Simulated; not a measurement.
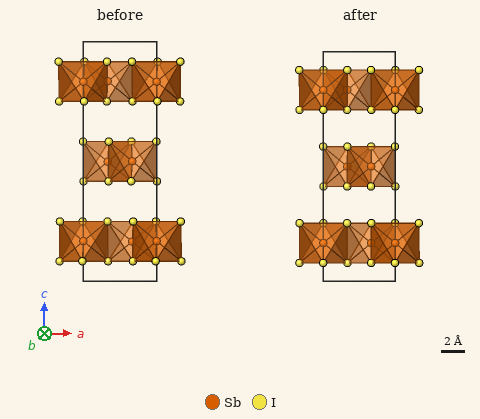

The structure of a crystal of SbI$_{3}$ (set up in R-3) before (left) and after (right) a relaxation, at one scale.

Style: polyhedral. Shown: the conventional cell (3 times the calculation's cell), along the b axis. Lengths and directions refer to the drawn axes.

All numbers below come from an electronic-structure code, DFT PBE+D3(BJ), scalar-relativistic, plane waves, PAW.

The input:
```yaml
crystal:
  lattice:
    - [3.77511239, 2.17956209, 7.12959814]
    - [-3.77511239, 2.17956209, 7.12959814]
    - [0.0, -4.35912418, 7.12959814]
  atoms:
    - { symbol: Sb, position: [0.83235931, 0.83235931, 0.83235931] }
    - { symbol: Sb, position: [0.16764066, 0.16764066, 0.16764066] }
    - { symbol: I, position: [0.23951314, 0.92984462, 0.57921904] }
    - { symbol: I, position: [0.92984462, 0.57921904, 0.23951314] }
    - { symbol: I, position: [0.57921904, 0.23951314, 0.92984462] }
    - { symbol: I, position: [0.76048684, 0.07015536, 0.42078096] }
    - { symbol: I, position: [0.07015536, 0.42078096, 0.76048684] }
    - { symbol: I, position: [0.42078096, 0.76048684, 0.07015536] }
basis:
  ecutwfc: 420
kpoints:
  mp_grid: { grid: [6, 6, 6] }
hamiltonian:
  xc: pbe
  dispersion: d3bj
scf:
  occupations: { method: gaussian, width: 0.02 }
output:
  forces: true
  stress: true
  eigenvalues: true
  write_density: true
  write_potential: true
  elf: true
  volumetric_format: npy
relax:
  adjacent_minimum: "off"
  f_tol: 0.01
  max_steps: 80
  cell: { stress_tol: 0.05 }
```

Launched with:
```bash
dft run input.yaml --threads 1 --pin off --max-ram 2560MiB --backend cpu --events-out ev --progress --plain --runs-dir out
```

Summarise the run.

Over 5 accepted moves (6 points after the start) the energy falls by 9.5 meV per atom. Largest force component: 0.05 eV/Å at the start, 0.006 eV/Å at the end. The pressure goes from −0.51 to 0.00 GPa. The SCF was repeated once at an unchanged geometry on a basis and grid sized afresh for the cell, which shifted the energy by 0.4 meV per atom at most. The largest moves relative to the cell, 0.11 Å, are those of I3, I4, I5, I6, I7 and I8. I6 goes along [0 −3 1]. Largest moves by element: I 0.11 Å, Sb 0.01 Å. Cell: a = b 7.550 → 7.392 Å (−2.1 %), c 21.389 → 20.483 Å (−4.2 %). Volume −8.2 %. Some distances before and after: Sb1–I3 3.072 → 3.048 Å, Sb1–I6 3.014 → 3.020 Å. Bond angles that change, for instance: I3–Sb1–I8 177.1° → 179.7°, I3–Sb1–I6 88.5° → 90.6°, Sb1–I3–Sb2 91.5° → 89.4°. The space group stays R-3 (No. 148). Cost: 7.6 min on 1 thread of Arm Neoverse V2 (shared host), peak memory 1.1 GiB.
